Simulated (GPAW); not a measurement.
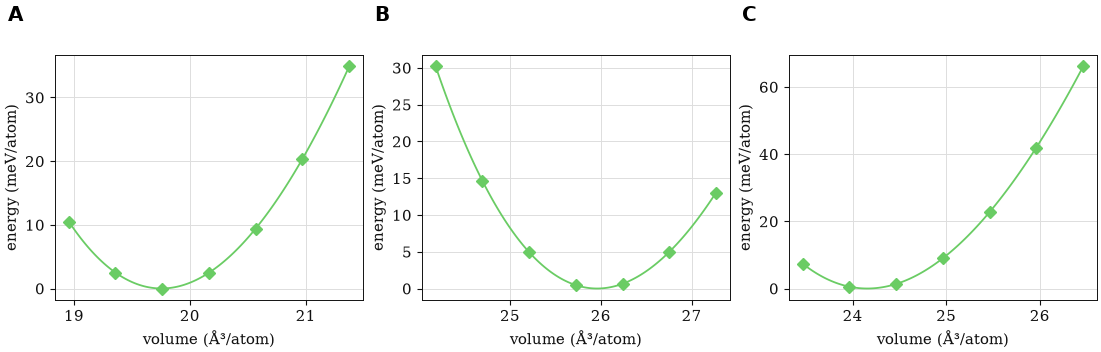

Each panel shows the energy against volume for one of these solids: Si, Fd-3m (No. 227); SnSe₂, P-3m1 (No. 164); Te₂Mo, P6_3/mmc (No. 194).

Method: PAW DFT in plane waves, on a grid or in atomic orbitals, no spin polarisation; energies at scaled volumes of the given cell, shape and fractions fixed, counted from the fit's minimum, third-order Birch-Murnaghan fit (GPAW 26.7.0). Level: LDA.

Match the panels to the solids.

Answer. A is Si (energy from 0.00 meV/atom to 34.87 meV/atom, V0 19.75 Å³/atom, B0 96.7 GPa); B is SnSe₂ (energy from 0.46 meV/atom to 30.18 meV/atom, V0 25.96 Å³/atom, B0 69.4 GPa); C is Te₂Mo (energy from 0.52 meV/atom to 66.09 meV/atom, V0 24.16 Å³/atom, B0 114 GPa).

For SnSe₂, limits of the calculation: the atomic fractions, and in a volume scan the shape, are frozen while scaling, which makes layered, chain and framework solids too stiff.

For Te₂Mo, limits of the calculation: coarse k mesh; the atomic fractions, and in a volume scan the shape, are frozen while scaling, which makes layered, chain and framework solids too stiff.

Run times: 3 timed runs behind this (LDA equation of state; inputs of 2 to 6 atoms) needed 58 s to 10 min of wall time each, on one thread of Arm Neoverse V1 or Arm Neoverse V2. The hosts were shared, so the times are rough.
